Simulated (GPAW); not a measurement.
System: zincblende BP, space group F-43m (No. 216), 2 atoms in the primitive cell.

```xyz
2
Lattice="0.0000 2.2690 2.2690 2.2690 0.0000 2.2690 2.2690 2.2690 0.0000" Properties=species:S:1:pos:R:3 pbc="T T T"
P     3.4035    3.4035    3.4035
B     0.0000    0.0000    0.0000
```

Method: RPBE, the program's PAW data sets (release 1.2.1) made for this functional, no spin polarisation, no spin-orbit coupling, 10×10×10 k mesh, 800 eV cutoff, Fermi-Dirac smearing of 0.05 eV (GPAW 26.7.0).

What will the band structure look like? The path is Γ–X–W–K–Γ–L–U–W–L–K|U–X.

A semiconductor. The gap along this path is 1.26 eV and indirect, from the valence-band top at Γ to the conduction-band bottom between Γ and X; the smallest direct gap is 3.40 eV, at Γ. At X the lowest conduction band lies only 0.09 eV higher. Three bands meet at the valence-band top at Γ: it is triply degenerate (spin aside). The direct gaps are 5.69 eV at K, 5.69 eV at U and 5.47 eV at X.

LDA, GGA and most meta-GGA functionals understate gaps. The cell is at 4 GPa in this functional.

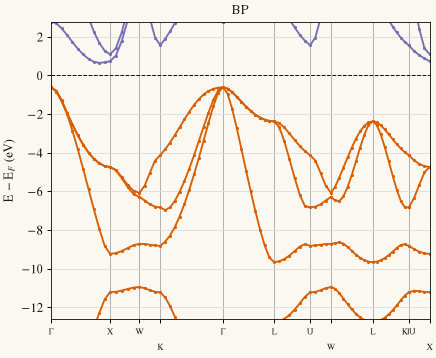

Band structure. Energies are counted from the Fermi level.

Time and hardware: the RPBE band structure behind this (2 atoms in its input) needed 22 s of wall time on one thread of Intel Xeon Platinum 8488C (Sapphire Rapids). The host was shared, so the time is rough.
